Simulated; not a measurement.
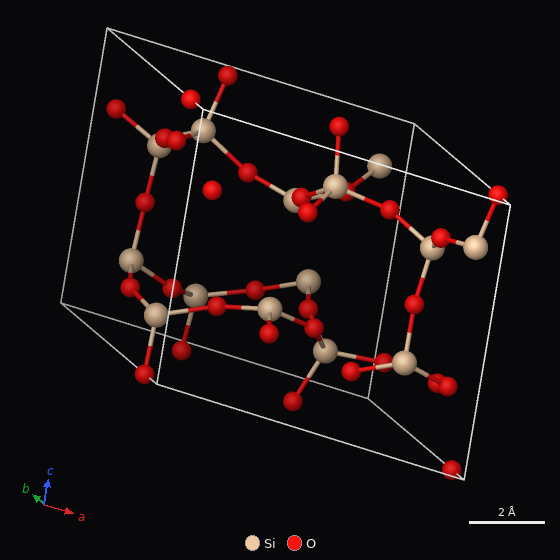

The crystal in a ball-and-stick representation, seen slightly off an axis. The wireframe shows the supercell. The host is SiO$_{2}$, in a cell of 36 sites, and the cell carries a charge of +1.

> Where does the cell differ from the host, and how?

An oxygen vacancy. Around the empty site lie two Si at about 1.5 Å.

Method used: DFT PBE, scalar-relativistic, plane waves, PAW. It ran with a kinetic-energy cutoff of 420 eV, the zone sampled with 2×2×2 points, Gaussian smearing of 0.01 eV, collinear spins.

> Is the defect spin-polarised?

Yes, a net moment of 1.0 μB per cell in this solution.

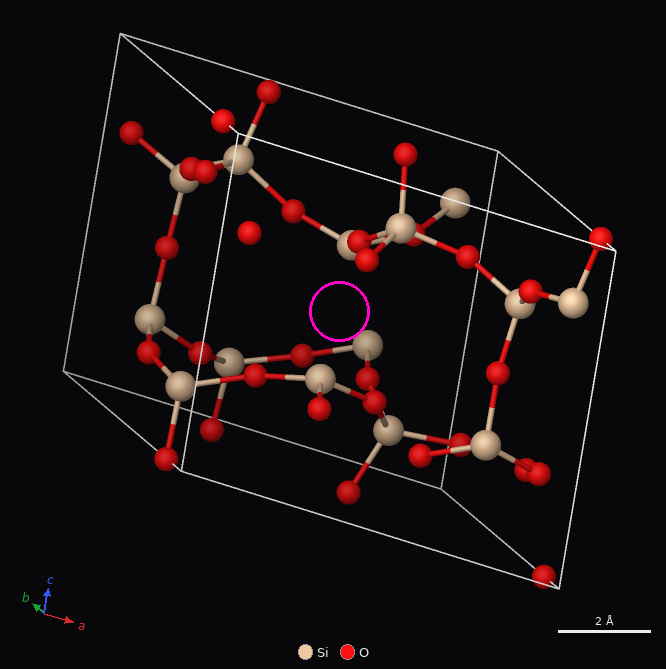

The same cell with a ring at the defect's site.

The atoms were relaxed in the host's cell with DFT PBE, scalar-relativistic, plane waves, PAW.

Time and hardware: the PBE relaxation behind this (35 atoms in its input) needed 3.4 min on 4 threads (processor not recorded). The program was a development build.
